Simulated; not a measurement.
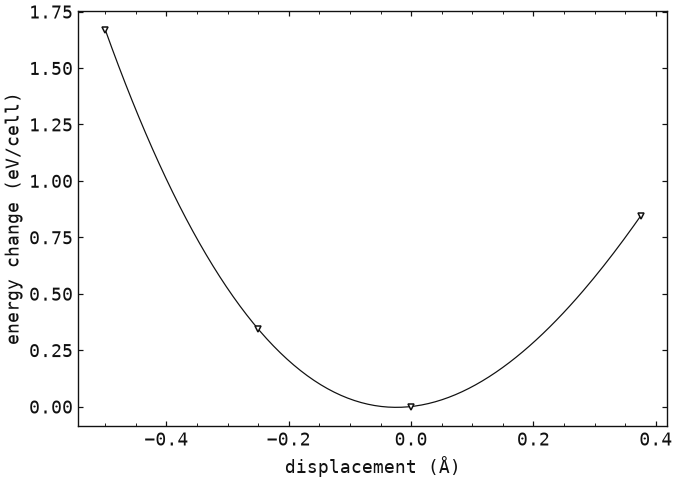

Plotted: energy change against displacement.

Method: all atoms of one element of a crystal moved along a line, all else fixed, by plane-wave density functional theory with PAW datasets, free energies less that of the undisturbed cell, pressure positive in compression; scalar-relativistic. Level: r2SCAN, no spin polarisation.

For which of these solids was it computed?
A. Si₂Mo, I4/mmm (No. 139), 13.4 Å³/atom, moved element Si, direction [0.70711, -0.70711, 0.0]
B. TiSi, Cmmm (No. 65), 14.6 Å³/atom, moved element Si, direction [0.57735, 0.57735, 0.57735]
C. SiGe, P6_3mc (No. 186), 21.3 Å³/atom, moved element Ge, direction [0.0, 0.0, 1.0]

Answer. A, Si₂Mo: energy change from 0.00 eV/cell to 1.67 eV/cell. The others give: TiSi, energy change from 0.0000 eV/cell to 0.2515 eV/cell; SiGe, energy change from 0.00 eV/cell to 1.47 eV/cell.

For SiGe, limits of the calculation: gap closes along the scan on a mesh chosen for the insulator.

For TiSi, limits of the calculation: reference crystal is not relaxed.

Time and hardware: 18 of the runs behind this (r2SCAN single point; inputs of 2 to 4 atoms) took 29 s to 5.4 min of wall time each (median 43 s), on one thread of Intel Xeon Platinum 8259CL (Skylake/Cascade Lake) or Intel Xeon at 2.5 GHz (Skylake/Cascade Lake). The hosts were shared with other jobs. The program was a development build.
